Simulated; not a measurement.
**MoS$_{2}$: single-point calculation**

System: MoS$_{2}$ (R3m, 3 atoms in the cell).
Method: DFT PBE, scalar-relativistic, plane waves, PAW, no spin polarisation.

The structure derives from a Materials Project entry. It belongs to a series of runs on one base structure; here: band edges sought over the zone.

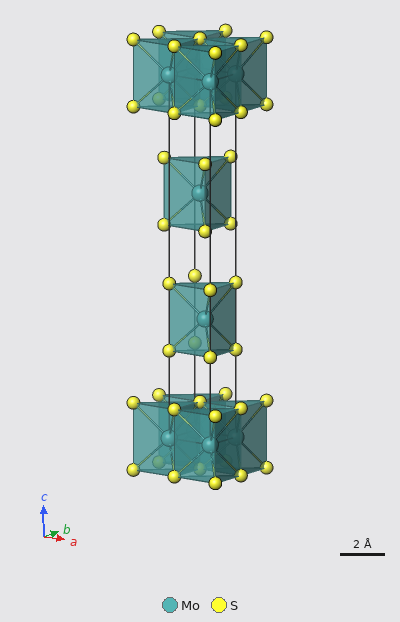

The input geometry (polyhedral view of the cell 3 times as large as that of the calculation, set on its symmetry axes, seen slightly off an axis; polyhedra are completed across the faces of the cell). An atom can appear more than once, as a periodic image.

**Input file**
```yaml
crystal:
  lattice:
    - [1.551980394, 0.8960362982, 5.6438675305]
    - [-1.551980394, 0.8960362982, 5.6438675305]
    - [0.0, -1.7920725965, 5.6438675305]
  atoms:
    - { symbol: Mo, position: [0.9996972307, 0.9996972307, 0.9996972307] }
    - { symbol: S, position: [0.4255324369, 0.4255324369, 0.4255324369] }
    - { symbol: S, position: [0.2407713323, 0.2407713323, 0.2407713323] }
basis:
  ecutwfc: 420
kpoints:
  mp_grid: { grid: [12, 12, 12] }
  band_path: { path: [VBM, CBM], npoints: 2 }
hamiltonian:
  xc: pbe
scf:
  occupations: { method: gaussian, width: 0.02 }
output:
  forces: true
  stress: true
  eigenvalues: true
checkpoint:
  read: start.run
  write: ck
  compress: false
  write_wavefunctions: false
  write_every: 100000
```

Hardware: 1 thread of Arm Neoverse V1, 24 GiB of memory available, shared host.

Launched with:
```bash
dft run input.yaml --threads 1 --pin off --max-ram 2560MiB --backend cpu --events-out ev --progress --plain --runs-dir out
```

**Log**
```
basis.fft_grid_basis auto: the FFT boxes are laid along the combinations [[1, 0, -1], [0, 1, -1], [0, 0, 1]] of the cell's own vectors, 3.104, 3.104 and 5.922 Å long. The dense box has 24×24×40 points. Along the cell's own vectors, as sized, it would have 40×40×40, 2.78 times as many. Of the 6 symmetry operations that the crystal satisfies within crystal.symmetry.tolerance (time reversal apart; of a slab, those that keep its plane) the dense box along the cell's own vectors carries 6, and the one as laid loses 4 of those. basis.fft_grid_basis: typed keeps the cell's own vectors: state it where this run's energies or levels are differenced outside the engine with another run's, or held beside a run that keeps those vectors.
Engine: dft, aarch64-unknown-linux-gnu
Pseudopotentials: kind: paw
Pseudopotential: Mo, paw, valence charge 14, recommended cutoff 420 eV (normal), Mo.paw
Pseudopotential: S, paw, valence charge 6, recommended cutoff 420 eV (normal), S.paw
Functional definition: PBE
  parameter kappa = 0.804
  parameter beta = 0.06672455060314922
  exchange = pbe_x(kappa = kappa, mu = beta*pi^2/3)
  correlation = pbe_c(beta = beta)
Crystal: 3 atoms, lattice volume = 47.091 Å³
Basis set: ecut = 420 eV, 907 PW (Γ), FFT grids on a1−a3, a2−a3, a3, exchange–correlation on 48×48×80 points (8 copies of the dense FFT grid, shifted against one another)
Bands: 17, of which v1, the nominal top of the filled ones, is band 13 counted from 1 (12 counted from 0)
Symmetry: 6 space group operations
Space group: R3m (ITA 160), of the structure as read, at distance tolerance 3.6e-5 Å
k-points: 189 of 1728 (time reversal used)
Non-local potential: Mo, projectors of the file, l = 0: 3, l = 1: 2, l = 2: 2, l = 3: 1
Non-local potential: S, projectors of the file, l = 0: 2, l = 1: 2, l = 2: 2
PAW form: soft (Blöchl's): semilocal exchange-correlation on the pseudo side does not see the compensation charge
PAW one-centre angular grid: Mo, 590 points (default); XC on 64 Gauss nodes
PAW one-centre angular grid: S, 110 points (default); XC on 64 Gauss nodes
Initial density: read from a saved state, or passed on in memory by an earlier SCF of this step, an earlier step, the calling program or the single point that the run made first
Stability of the state it starts from, as read at its close in the unpolarized treatment: not read negative (Ritz values of 1 − χ₀K, real part plus size of imaginary part, from 0.99 to 1.1, by its mixing steps under the symmetry group of the SCF that read it)
Initial wavefunctions: pseudopotential atomic-orbital guess
Functional: x = pbe(κ = 0.804, μ = 0.2195149727645171), c = pbe(β = 0.06672455060314922)
iter 1 solved again at ethr=1.45e-7 eV; its pass at ethr=3.10e-3 eV (dr2=3.76e-5 eV) is discarded
SCF iter   1: F=—  HF=-6762.512923 eV  |F-HF|=—  |Δ(HF+E_count)|=         —  Δρ=5.23e-7  dr2=1.85e-10  ethr=1.45e-7  ⟨swp⟩=3.1  Hψ=27133  notcnv=0
eigensolver tolerance schedule: the retry pair's looser diagonalisation over-reported the residual by 203273.18 of it (diagonalisation noise at an unbounded share of the residual, at the tolerance the schedule requests for it); recorded, not acted on — ethr = c·dr2/N_el stays at c = 1.0e-1
preconditioner: auto → none  [insulator: Δε(μ)=0.427 eV  Ē_g=8.482 eV  σ=0.020 eV  W_gap=1.00  n_scr=16 (ndim 8)  ℏωp=23.0 eV  f_vac=0.000  D(μ)=0.00/eV (n_scr^D=0)  ε∞_Penn≈8.3]
SCF iter   2: F=-6762.512923 eV  HF=-6762.512923 eV  |F-HF|=1.91e-10  |Δ(HF+E_count)|=   1.26e-8  Δρ=4.22e-7  dr2=2.32e-10  ethr=1.00e-12  ⟨swp⟩=6.6  Hψ=14067  notcnv=0
SCF 1 converged in 2 iterations: F = -6762.512923 eV  dr2 = 2.32e-10
  greatest PAW one-centre occupation: 0.998 electrons in one spin orbital (limit 2), on the Mo atom at site 0 (counted from 0), in its partial waves of l = 0
NSCF: frozen V_eff on 32 k-points
NSCF: frozen V_eff on 32 k-points
NSCF: frozen V_eff on 32 k-points
NSCF: frozen V_eff on 10 k-points
NSCF: frozen V_eff on 9 k-points
NSCF: frozen V_eff on 17 k-points
NSCF: frozen V_eff on 5 k-points
NSCF: frozen V_eff on 10 k-points
NSCF: frozen V_eff on 7 k-points
NSCF: frozen V_eff on 6 k-points
NSCF: frozen V_eff on 14 k-points
NSCF: frozen V_eff on 2 k-points
NSCF: frozen V_eff on 3 k-points
SCF converged after 2 iterations
Free energy (F): -6762.512923 eV
Harris-Foulkes:  -6762.512923 eV  (|F-HF|=1.91e-10)
Internal energy: -6762.512923 eV  (E = F + TS)
E sigma→0 (E₀):  -6762.512923 eV
Fermi energy:    13.770476 eV
--- Per-component energies (eV) ---
  E_band       = -100.888060
  E_kinetic    = 661.023805
  E_local      = -1615.996608  (includes V_loc(G=0)·N_el)
  E_nonlocal   = 199.652857
  E_hartree    = 607.940804
  E_xc         = -380.502956
  E_vxc        = -407.754476  (∫ρ·V_xc dr)
  E_paw        = -4401.814766  (= ΣΔE_a)
  E_vpaw       = -153.695028  (= ΣTr[D̂ρ^β])
  E_aug_tail   = 0.000036  (compensation charges beyond the density's cutoff)
  E_ewald      = -1832.816095
  E_smearing   = -0.000000  (= −TS)
  E_closure    = -0.000000  (closes the sum)
  Σ components = -6762.512923   (vs F -6762.512923, Δ=0.00e0)
--- Forces (eV/Å), atoms counted from 1 ---
  atom   1  Mo    -0.00000000     0.00000000    -0.00180363
  atom   2  S     -0.00000000    -0.00000000     0.00070767
  atom   3  S      0.00000000    -0.00000000     0.00109538
  max |Σ_I F_I| component: 5.74e-7 eV/Å
--- Stress (GPa, compression-positive) ---
       11.944398       0.000000      -0.000000
        0.000000      11.944398      -0.000000
       -0.000000      -0.000000      11.988033
  P = ⅓ Tr σ = 11.9589 GPa (119.589 kbar)
--- Band table (eV; the first three rows and the last of 189) ---
  k-point 0: bands = ["-48.3040", "-22.5087", "-22.2026", "-22.2026", "-2.4297", "-0.1234", "5.5284", "9.8608", "9.8608", "10.9498", "10.9498", "11.7035", "12.7830", "15.1846", "15.1846", "15.8014", "15.8014"]
  k-point 1: bands = ["-48.3005", "-22.5020", "-22.2361", "-22.2102", "-2.3107", "-0.0973", "5.6685", "9.6127", "9.9833", "10.6165", "10.7598", "11.7141", "12.7337", "15.1778", "15.3447", "15.4464", "15.7127"]
  k-point 2: bands = ["-48.2910", "-22.4837", "-22.3265", "-22.2306", "-1.9689", "-0.0213", "6.0324", "9.0254", "9.8841", "10.2862", "10.3595", "11.7057", "12.2874", "14.7124", "15.3828", "15.5689", "15.8017"]
  k-point 188: bands = ["-48.3040", "-22.5092", "-22.2027", "-22.2027", "-1.6680", "-1.3129", "7.4772", "8.9764", "9.8086", "9.8086", "11.0508", "11.0508", "13.5578", "15.3346", "15.3346", "15.5347", "15.5347"]
```

**Summary**

```csv
quantity,value
outcome,converged
space group (tolerance 0.01 Å),R3m (160)
electrons treated,26
free energy,−6762.5129 eV
Fermi energy,13.770 eV
gap on the k-point mesh,0.43 eV
gap on the band path,0.37 eV
pressure,11.96 GPa
largest force (length of the vector),0.002 eV/Å
wall time,18 s
peak memory,0.43 GiB
```

The cell is under a pressure of 12.0 GPa at this level, so it is not at its volume of zero pressure.
